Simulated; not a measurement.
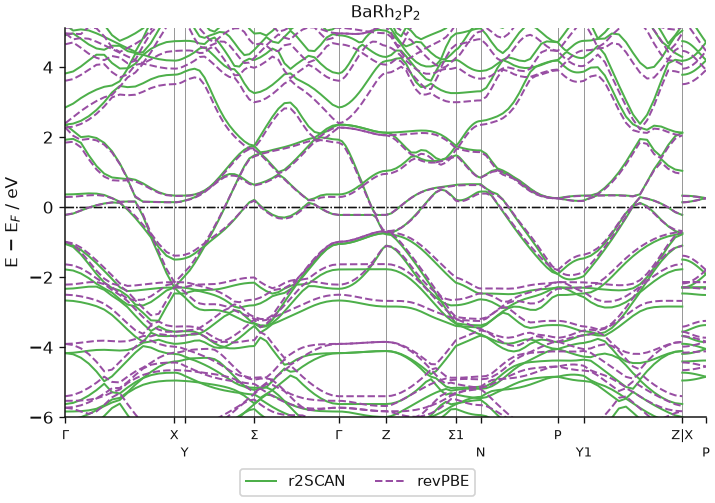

Band structures of BaRh2P2, space group I4/mmm (No. 139), 5 atoms in the primitive cell (a = 3.950 Å, c = 12.791 Å (tetragonal axes)), by two methods on the same cell. Each is counted from its own Fermi level.

**What changes from one method to the other?**

Both give a metal. Levels within 1 eV of the Fermi level in either run differ by 0.03 eV on average and by 0.09 eV at most (between Z and Σ1). Filled levels 1 to 5 eV under it lie 0.19 eV deeper on average in r2SCAN than in revPBE.

Settings. r2SCAN: built-in PAW, no spin polarisation, no spin-orbit coupling, 9×9×9 k mesh, 500 eV cutoff, Fermi-Dirac smearing of 0.05 eV. revPBE: built-in PAW, no spin polarisation, no spin-orbit coupling, 9×9×9 k mesh, 420 eV cutoff, Fermi-Dirac smearing of 0.05 eV.

In reduced coordinates of the cell that was run, X is (−0.5, 0.5, 0), Y is (−0.5, 0.5, −0.048), Σ is (−0.274, 0.274, −0.274), Z is (0.5, 0.5, −0.5), Σ1 is (0.274, 0.726, −0.726), N is (0, 0.5, −0.5), P is (−0.25, 0.75, −0.25) and Y1 is (0.048, 0.952, −0.5). The PAW data sets were made with another functional. The cell is a database's computed one.

Wall-clock times with 5 atoms in the input: revPBE band structure, 6.5 s; r2SCAN band structure, 9.7 s. They ran on 2 threads of AMD EPYC 9R45 (Zen 5). Launch command: `dft run input.yaml --threads 2 --pin off --max-ram 5632MiB --backend cpu --events-out ev --progress --plain --runs-dir out`. Each time covers all that its run computed. The hosts were shared, and the program was a development build.
